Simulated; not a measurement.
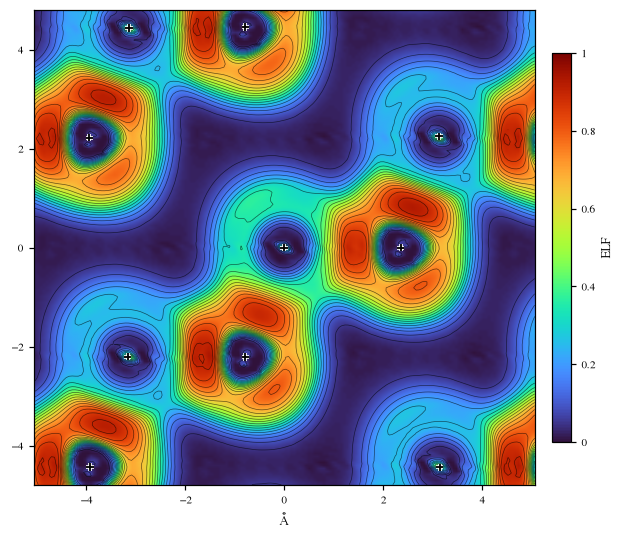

The ELF on a plane through atoms (crosses mark nuclei in the plane).

Level of theory: DFT PBEsol, scalar-relativistic, plane waves, PAW.

Candidates:
A. VSi31 (cell with a defect), a = 9.41 Å, b = 9.41 Å, c = 9.41 Å, α = 109.47°, β = 109.47°, γ = 109.47°. Spin-polarised.
B. Ga15GeP16 (cell charge +1, with a compensating background) (cell with a defect), a = 9.42 Å, b = 9.42 Å, c = 9.42 Å, α = 109.47°, β = 109.47°, γ = 109.47°. 
C. Zn17O18 (cell charge −2, with a compensating background) (cell with a defect), a = 7.65 Å, b = 7.65 Å, c = 7.65 Å, α = 78.63°, β = 78.63°, γ = 78.63°. The program warned that a starting moment wasn't kept; spin-polarised, but the moments vanished.

Which candidate gave the map?

Answer. Candidate B: Ga15GeP16 on the (101̄) plane of the calculation cell, which holds Ge, Ga and P. Ga–P (2.36 Å): the ELF peaks at about 0.90 in the valence shell of P, 0.9 Å from its nucleus, and is about 0.75 at the midpoint. Ge–P (2.35 Å): the ELF peaks at about 0.90 between the atoms; a covalent bond.

Time and hardware: 3 timed runs behind this (PBEsol relaxation; inputs of 32 to 35 atoms) took 19 to 70 s of wall time each, on 8 threads of AMD EPYC 7B13 (Zen 3). Launch command: `dft run input.yaml --threads 8 --pin off --max-ram 16384MiB --backend cpu --events-out ev --progress --plain --runs-dir out`. The hosts were shared, and the program was a development build.
